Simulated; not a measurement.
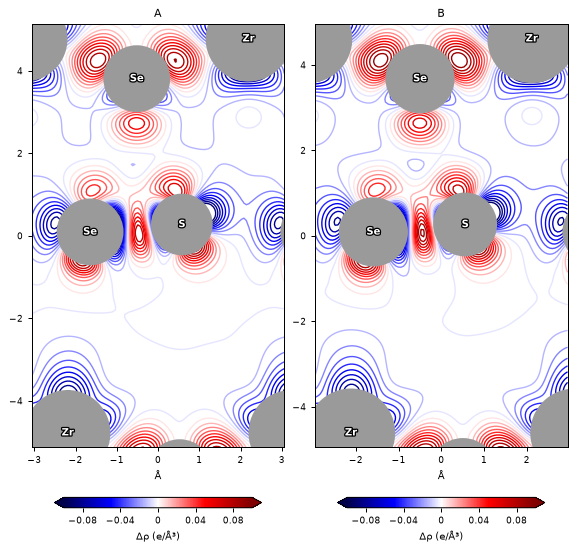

Zr₂Se₃S₃: deformation density on the (010) plane of the conventional cell at two volumes, with the same fractional coordinates and one colour scale. Grey discs cover the cores. Panel B has 90 % of the volume of panel A.

Space group Pm. The cell comes from a database of computed structures, not from a measurement.

The calculation used DFT PBE, scalar-relativistic, plane waves, PAW.

> How do bonds, bonding charge and pressure respond to this change of volume?

From A to B, S–Se goes from 2.23 to 2.15 Å, and Δρ at its midpoint from +0.07 to +0.08 e/Å³.
The pressure is −0.3 GPa in A and 10.0 GPa in B.
Bader charges in A: Zr +1.91, Se −0.96 to −0.29 and S −0.63 to −0.49 e; in B: Zr +1.87, Se −0.94 to −0.26 and S −0.63 to −0.48 e.
The rearranged charge is 0.23 e an atom in A and 0.22 e in B.
The scaled cell isn't relaxed: forces reach 1.8 eV/Å.

Time and hardware: of two timed runs behind this (inputs of 8 atoms), the shorter needed 67 s of wall time and the longer 73 s, on 2 threads of Arm Neoverse V2. The hosts were shared, and the program was a development build.
